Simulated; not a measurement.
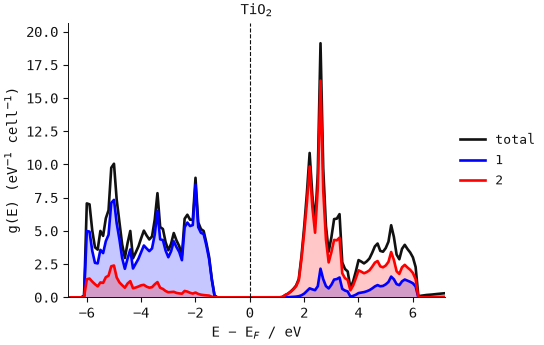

Density of states. Energies are counted from the Fermi level. The partial curves are projected on Löwdin-orthogonalised atomic shells.

Structure: anatase TiO₂, space group I4_1/amd, 6 atoms in the primitive cell; a = 3.784 Å, c = 9.515 Å (tetragonal axes).

PBE, Ti d U = 3 eV, built-in PAW, no spin polarisation, no spin-orbit coupling, 10×10×10 k mesh in the self-consistent step, 420 eV cutoff, Fermi-Dirac smearing of 0.05 eV.

Q: The numbered curves are projections. Which is which? The candidates: O p, Ti d.

A: 1 is O p; 2 is Ti d.

Q: Is there a gap at the Fermi level, and how wide?

A: There is a gap; over the k points computed it is 2.51 eV.

The density of states comes from the program's own step for it, whose mesh and broadening can differ from those of the self-consistent step. The cell is at 8 GPa in this functional.

Timing: a run of the calculation behind this (6 atoms in its input) took 12 s of wall time on 2 threads of Intel Xeon 6975P-C (Granite Rapids), with a peak memory of 0.9 GiB. The host was shared, so the time is rough. The program was a development build.
